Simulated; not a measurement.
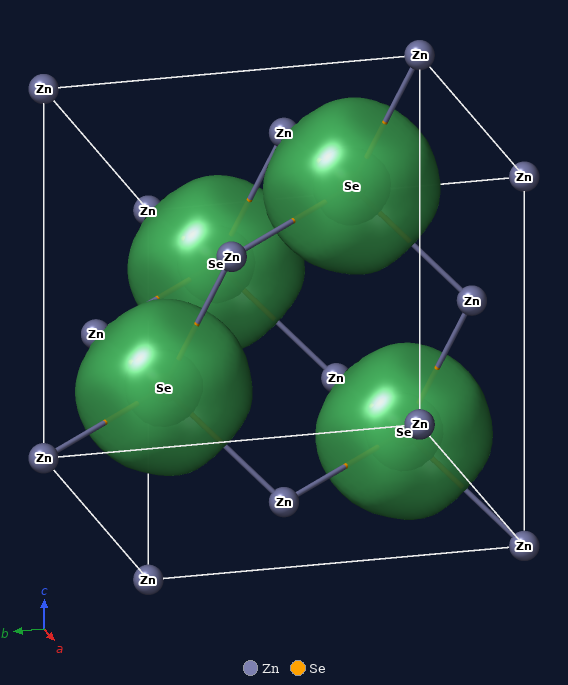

Figure 1: ZnSe. Isosurface of the ELF at 0.65 (green), seen at an oblique angle. Only the valence region is drawn (cores and ρ < 0.01 e/Å³ removed). Sticks mark near contacts.

Space group F-43m.

These are results of an electronic-structure code, DFT PBEsol, scalar-relativistic, plane waves, PAW, not measurements.

```
CELL_PARAMETERS angstrom
5.63320 0.00000 0.00000
0.00000 5.63320 0.00000
0.00000 0.00000 5.63320
ATOMIC_POSITIONS crystal
Zn 0.00000 0.00000 0.00000
Zn 0.50000 0.50000 0.00000
Zn 0.50000 0.00000 0.50000
Zn 0.00000 0.50000 0.50000
Se 0.75000 0.25000 0.25000
Se 0.25000 0.75000 0.25000
Se 0.25000 0.25000 0.75000
Se 0.75000 0.75000 0.75000
```

**What do the ELF domains correspond to?**

The surface consists of four regions wrapped around Se (the valence shell of each), counted in one cell of 8 atoms. Regions shared between cells count once.

Values along the shortest contacts:
Zn–Se (2.44 Å): the ELF is about 0.60 at the midpoint.

**Metal or insulator at this level of theory?**

It is gapped, with a Kohn–Sham gap of 1.2 eV on the k-point mesh (the band edges may lie off the mesh, which would make the gap smaller).

Timing: the PBEsol single point behind this (8 atoms in its input) took 14 s of wall time on one thread of Intel Xeon 6975P-C (Granite Rapids), with a peak memory of 0.51 GiB. Command: `dft run input.yaml --threads 1 --pin off --max-ram 2560MiB --backend cpu --events-out ev --progress --plain --runs-dir out`. The host was shared with other jobs. The program was a development build.
